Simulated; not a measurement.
TiAl15As16 (cell charge +1, with a compensating background) (cell with a defect)

Input file:

```
crystal:
  lattice:
    - [-5.7279123196, 5.7279123196, -5.7279123196]
    - [-5.7279123196, -5.7279123196, 5.7279123196]
    - [5.7279123196, 5.7279123196, 5.7279123196]
  atoms:
    - { symbol: Ti, position: [0.75, 0.75, 0.5], spin: 2.0 }
    - { symbol: Al, position: [0.5003799136, 0.0032376085, 0.5] }
    - { symbol: Al, position: [0.5003799136, 0.75, 0.7532376085] }
    - { symbol: Al, position: [0.25, 0.25, 0.5] }
    - { symbol: Al, position: [0.2528576949, -0.0003799136, 0.7496200864] }
    - { symbol: Al, position: [0.25, 0.75, 0.0] }
    - { symbol: Al, position: [0.0032376085, 0.5003799136, 0.5] }
    - { symbol: Al, position: [-0.0003799136, 0.2528576949, 0.7496200864] }
    - { symbol: Al, position: [-0.0003799136, -0.0003799136, 0.0028576949] }
    - { symbol: Al, position: [0.0032376085, 0.75, 0.2503799136] }
    - { symbol: Al, position: [0.75, 0.5003799136, 0.7532376085] }
    - { symbol: Al, position: [0.75, 0.25, 0.0] }
    - { symbol: Al, position: [0.75, 0.0032376085, 0.2503799136] }
    - { symbol: Al, position: [0.4967623915, 0.4967623915, -0.0028576949] }
    - { symbol: Al, position: [0.4967623915, 0.2471423051, 0.2467623915] }
    - { symbol: Al, position: [0.2471423051, 0.4967623915, 0.2467623915] }
    - { symbol: As, position: [0.0010385981, 0.0010385981, 0.7510385981] }
    - { symbol: As, position: [0.75, 0.2500285764, 0.7503507014] }
    - { symbol: As, position: [0.75, 0.0003507014, 2.85764e-05] }
    - { symbol: As, position: [0.4996492986, 0.4996492986, 0.7496778751] }
    - { symbol: As, position: [0.5003221249, 0.2499714236, -2.85764e-05] }
    - { symbol: As, position: [0.4996492986, -0.0003221249, 0.2496492986] }
    - { symbol: As, position: [0.2500285764, 0.75, 0.7503507014] }
    - { symbol: As, position: [0.2499714236, 0.5003221249, -2.85764e-05] }
    - { symbol: As, position: [0.2499714236, 0.2499714236, 0.2503221249] }
    - { symbol: As, position: [0.2500285764, 0.0003507014, 0.5] }
    - { symbol: As, position: [0.0003507014, 0.75, 2.85764e-05] }
    - { symbol: As, position: [-0.0003221249, 0.4996492986, 0.2496492986] }
    - { symbol: As, position: [0.0003507014, 0.2500285764, 0.5] }
    - { symbol: As, position: [0.75, 0.75, 0.2489614019] }
    - { symbol: As, position: [0.75, 0.4989614019, 0.5] }
    - { symbol: As, position: [0.4989614019, 0.75, 0.5] }
  host:
    lattice:
      - [0.0, 2.8639561598, 2.8639561598]
      - [2.8639561598, 0.0, 2.8639561598]
      - [2.8639561598, 2.8639561598, 0.0]
    atoms:
      - { symbol: Al, position: [0.0, 0.0, 0.0] }
      - { symbol: As, position: [0.75, 0.75, 0.75] }
total_charge: 1
basis:
  ecutwfc: 420
  xc_grid: 2
kpoints:
  mp_grid: { grid: [2, 2, 2], shift: [0.5, 0.5, 0.5] }
hamiltonian:
  xc: pbe
scf:
  occupations: { method: gaussian, width: 0.01 }
output:
  forces: true
  stress: false
  eigenvalues: true
  populations: true
  charged_corrections:
    defect_position: [0.75, 0.75, 0.5]
    epsilon: [[11.5641, 0.0, 0.0], [0.0, 11.5641, 0.0], [0.0, 0.0, 11.5641]]
  write_density: true
  write_potential: true
  elf: true
  volumetric_format: npy
magnetization:
  spin_polarized: true
relax:
  adjacent_minimum: "off"
  f_tol: 0.025
  max_steps: 45
```

Command:

```sh
dft run input.yaml --threads 4 --pin off --max-ram 6144MiB --backend cpu --events-out ev --progress --plain --runs-dir out
```

The fields are those of the relaxed geometry.

The program warned that a starting moment wasn't kept; spin-polarised, but the moments vanished.

All numbers below come from DFT PBE, scalar-relativistic, plane waves, PAW.

What will maps of the valence pseudo-density and electron localisation function show?

Al–As (2.48 Å): ρ is about 0.46 e/Å³ halfway; the ELF peaks at about 0.95 between the atoms: a shared electron pair.
Ti–As (2.49 Å): ρ is about 0.5 e/Å³ halfway; the ELF peaks at about 0.80 between the atoms.

Metal or insulator at this level of theory?

It is gapped, with a Kohn–Sham gap of 1.3 eV at the computed k-points, an upper bound to the gap of this method.

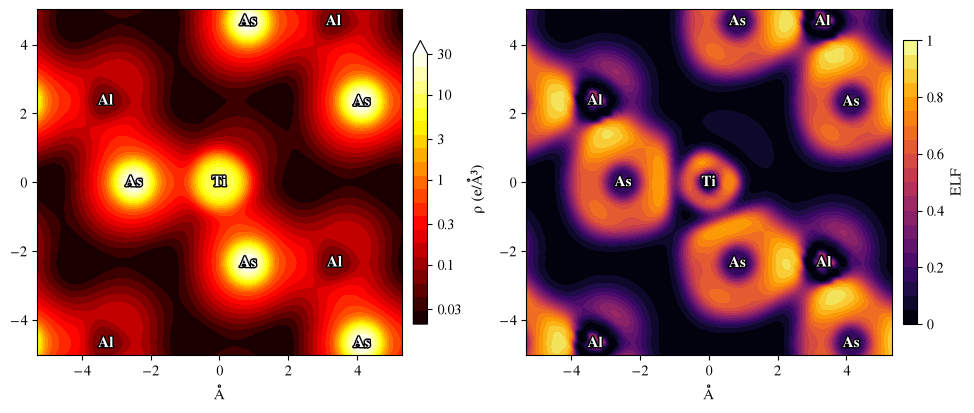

Computed valence pseudo-density and electron localisation function on the (010) plane of the calculation cell, in this order. 

In a PAW calculation such maps are meaningful between the atoms, not at the nuclei.

A run of the PBE relaxation behind this (32 atoms in its input) took 63 s of wall time on 4 threads of Arm Neoverse V2, with a peak memory of 2.7 GiB. The machine was shared with other jobs. The program was a development build.
